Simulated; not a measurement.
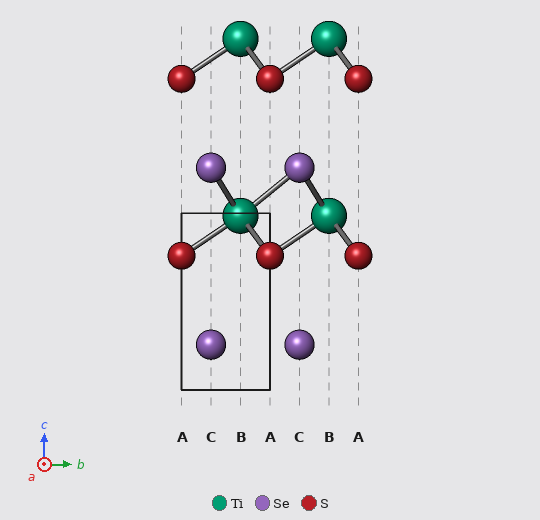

The picture looks along a close-packed row of the hexagonal mesh; c points upwards. The dashed lines mark the three columns A (0, 0), B (1/3, 2/3) and C (2/3, 1/3). The sequence starts with the first layer at or above the cell's origin.

The compound is TiSeS, taken as coordinates from a relaxation at fixed volume with the program, DFT PBE+D3(BJ), scalar-relativistic, plane waves, PAW.

**Read off the stacking sequence over one period.**

Se(C) – S(A) – Ti(B) (three layers in 5.98 Å).

**How are the S and Se layers alone stacked?**

S and Se layers alone: CA, the hexagonal close-packed type.

**Which positions between or in the S and Se layers do the other atoms fill?**

Ti: one octahedral site (per hexagonal cell). One of the two gaps between S and Se layers is empty, 3.00 Å wide.

**What short polytype symbol fits?**

Polytype symbol 1T, the symbol of a layered MX2 polytype (number of slabs in the repeat and lattice).

Run time: the PBE+D3(BJ) fixed-volume relaxation behind this (3 atoms in its input) took 1.7 min of wall time on one thread of Arm Neoverse V1, with a peak memory of 0.49 GiB. The host was shared, and the program was a development build.
